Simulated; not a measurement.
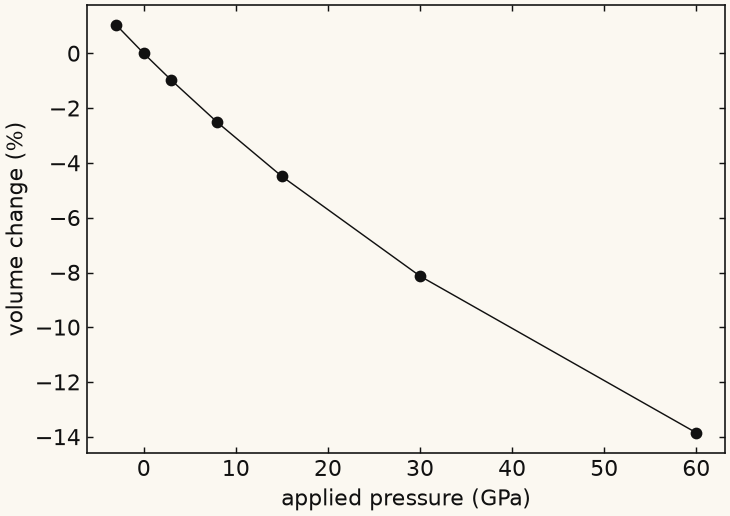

The figure shows the volume change against applied pressure for TaN, space group P6/mmm (No. 191).

The given structure:
```
CELL_PARAMETERS angstrom
5.23930 0.00000 0.00000
-2.61960 4.53740 0.00000
0.00000 0.00000 2.90480
ATOMIC_POSITIONS crystal
Ta 0.00000 0.00000 0.00000
Ta 0.33333 0.66667 0.50000
Ta 0.66667 0.33333 0.50000
N 0.50000 0.00000 0.00000
N 0.50000 0.50000 0.00000
N 0.00000 0.50000 0.00000
```

Computed with an electronic-structure code: volume, enthalpy and cell of a crystal along a series of hydrostatic pressures at zero temperature, keeping its symmetry; changes are against the given cell; the k mesh follows the cell and the gap; plane waves with PAW datasets, Γ-centred k mesh; energies extrapolated to zero smearing. Level: r2SCAN, no spin polarisation.

- wave cutoff: 500 eV
- occupations: Gaussian
- k mesh at zero pressure: 12×12×12
- smearing width at zero pressure: 0.1 eV

From this curve and the settings, what does the calculation give for the change of a, change of c and enthalpy change at the same points?

The change of a falls from 0.44 % at applied pressure −3 GPa to −6.22 % at 60 GPa. The change of c falls from 0.16 % at applied pressure −3 GPa to −2.05 % at 60 GPa. The enthalpy change rises from −0.22 eV/atom at applied pressure −3 GPa to 3.98 eV/atom at 60 GPa.

```
applied pressure (GPa)  change of a (%)  change of c (%)  enthalpy change (eV/atom)
                    -3             0.44             0.16                      -0.22
                     0             0.00             0.00                       0.00
                     3            -0.42            -0.13                       0.21
                     8            -1.08            -0.38                       0.57
                    15            -1.94            -0.68                       1.05
                    30            -3.56            -1.22                       2.06
                    60            -6.22            -2.05                       3.98
```

Note: far from the equilibrium volume.

Run times: 7 timed runs behind this (inputs of 6 atoms) needed 2.1 to 2.8 min of wall time each (median 2.5 min), on one thread of Arm Neoverse V2. Among them: r2SCAN cell relaxation, 2.8 min. Launch command: `dft run input.yaml --threads 1 --pin off --max-ram 2560MiB --backend cpu --events-out ev --progress --plain --runs-dir out`. The hosts were shared, so the times are rough. The program was a development build.
